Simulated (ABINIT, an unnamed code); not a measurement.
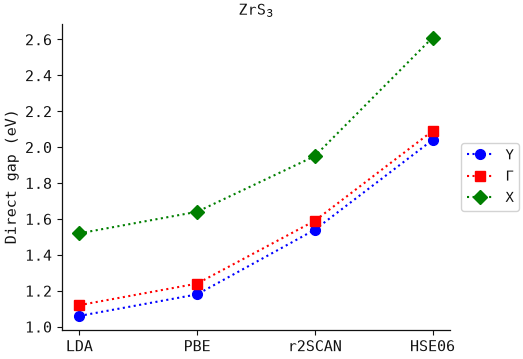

Direct gap at each named k point, by several methods on one cell of ZrS₃, space group P2_1/m, 8 atoms in the cell; a = 5.18 Å, b = 3.65 Å, c = 9.20 Å, α = 90.00°, β = 97.42°, γ = 90.00°. All runs are without spin-orbit coupling and carry no moments. In reduced coordinates of the cell that was run, Y is (0, 0, 0.5) and X is (−0.5, 0, 0). In some of the methods the smallest gap is indirect or lies off these points.

Question: Does HSE06 open these direct gaps by one amount over PBE?

Answer: The shifts are +0.86 eV at Y, +0.85 eV at Γ and +0.97 eV at X, and at points that aren't plotted +0.97 eV (C): over the named points that both runs hold, a spread of 0.12 eV on a mean of 0.91 eV, so one shift describes them well.

Question: How do the methods rank at Y?

Answer: From low to high: LDA 1.06, PBE 1.18, r2SCAN 1.54, HSE06 2.04 eV.

| method | program | Y (eV) | Γ (eV) | X (eV) |
| --- | --- | --- | --- | --- |
| LDA | ABINIT | 1.06 | 1.12 | 1.52 |
| PBE | unnamed code | 1.18 | 1.24 | 1.64 |
| r2SCAN | ABINIT | 1.54 | 1.59 | 1.95 |
| HSE06 | unnamed code | 2.04 | 2.09 | 2.61 |

Settings. LDA: JTH PAW LDA v2.0, 6×9×4 k mesh, 544 eV cutoff, Fermi-Dirac smearing of 0.05 eV (ABINIT 10.8.3 (patched build)). PBE: unnamed-code PAW, 4×5×2 k mesh, 420 eV cutoff, Fermi-Dirac smearing of 0.05 eV (unnamed code). r2SCAN: JTH PAW PBE v2.0, 4×5×2 k mesh, 653 eV cutoff, Fermi-Dirac smearing of 0.05 eV (ABINIT). HSE06: unnamed-code PAW, 4×6×2 k mesh, 420 eV cutoff, Fermi-Dirac smearing of 0.05 eV (unnamed code).

The runs come from different programs and meshes, which adds differences of its own. The cell comes from a database of computed structures, and whether it is the stable form of this composition wasn't checked. LDA, GGA and most meta-GGA functionals understate gaps. r2SCAN and HSE06: the PAW data sets were made with another functional. HSE06: the k mesh is thin for exact exchange. Over all k points computed the smallest gap is 1.01 eV in LDA, 1.14 eV in PBE and 1.50 eV in r2SCAN, from the valence top at a point off the named ones to the conduction bottom at Y, and such a mesh can miss a smaller one. In reduced coordinates of the cell that was run, C is (−0.5, 0, 0.5).

Wall times with 8 atoms in the input: PBE single point in the unnamed code, 5.4 s on 4 threads; HSE06 band structure in the unnamed code, 1.8 min on one NVIDIA H100 GPU, with 2 threads. The times give a sense of scale. The hosts were shared, and the unnamed code was a development build.
